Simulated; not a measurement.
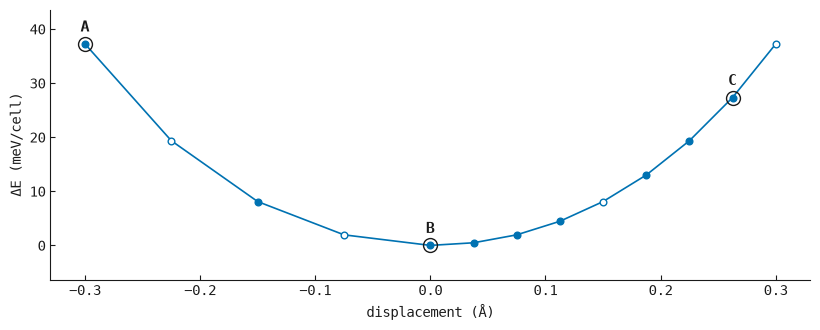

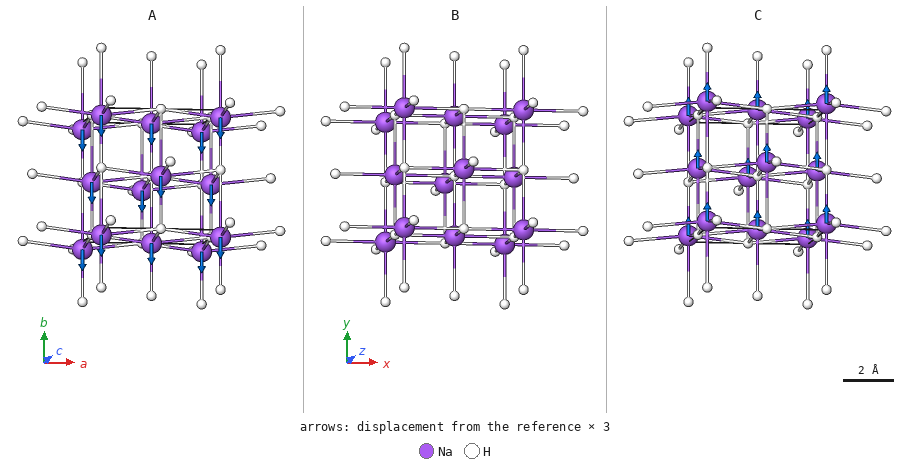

A scan of crystalline NaH (Fm-3m): the whole Na sublattice is shifted rigidly, along Cartesian [0 1 0], all else fixed. The lettered frames are marked on the plot. Hollow markers are points alike by symmetry, not computed again. The picture is a ball-and-stick view of the conventional cell (4 times the calculation's cell), seen along the c axis, with a slight tilt. Blue arrows: displacements from the reference. Lengths and directions refer to the drawn axes.

Level of theory: DFT LDA, scalar-relativistic, plane waves, PAW. (plane-wave cutoff 420 eV; k-point mesh 8 × 8 × 8; occupations gaussian; smearing width 0.05 eV; no spin polarisation). Energies (free energies at the smearing named) are counted from the cell as listed in its source, which wasn't relaxed.

Describe the profile.

Answer. Of the computed points the lowest is at the displacement 0.00 Å, 0.0 meV/cell. A fit over the points gives a curvature at zero of about 0.69 eV/Å² per cell. The well is symmetric. At the highest point the shortest interatomic distance is 2.14 Å, against 2.44 Å in the reference. The distortion takes the space group from Fm-3m to I4mm.

Run times: 9 of the runs behind this (LDA single point; inputs of 2 atoms) took 0.62 to 1.4 s of wall time each (median 1.3 s), on one thread (processor not recorded). The program was a development build.
